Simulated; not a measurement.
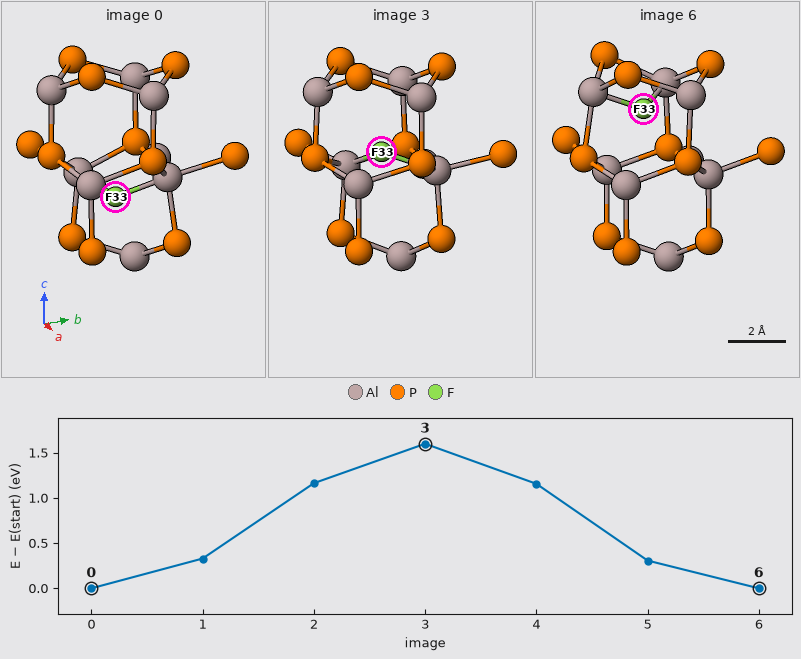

A search for the minimum-energy path of a defect cell of composition Al16P16F (cell charge −1) (33 atoms in the cell) by the nudged elastic band. Images are numbered from 0 (start) to 6 (end). A ball-and-stick model of the atoms within 4.6 Å of the middle of the path, seen slightly off an axis. The moving atom is ringed, with any periodic copies. Bonds to atoms that aren't drawn are left out.

Theory: DFT PBEsol, scalar-relativistic, plane waves, PAW. Run with plane-wave cutoff 420 eV; k-point mesh 2 × 2 × 2; Gaussian smearing 0.02 eV; 5 movable images; climbing image.

Question: Describe the mechanism and the energy profile.

Answer: The barrier is about 1.60 eV in both directions, with image 3 at the top; the ends have the same energy. The F atom travels furthest, 3.18 Å from end to end, along +c, on a path that bends up to 0.16 Å away from the straight line. At the highest image its nearest neighbour (Al) is 1.98 Å away, against 1.97 Å at the start, and the surrounding atoms stand up to 0.27 Å off the mean of their end positions. The band converged in 9 iterations. The largest component of the band force went from 2.1 to 0.024 eV/Å. The climbing image converged on the top of the path. Its curvatures weren't checked.

Limits of the set-up: the periodic images lie only 7.7 Å apart, so the values are limited by the cell's size; the cell is charged, on a uniform background, and energies carry no finite-size correction.

The run took 7.7 min on 4 threads of Arm Neoverse V2, on a shared host, peak memory 3 GiB.
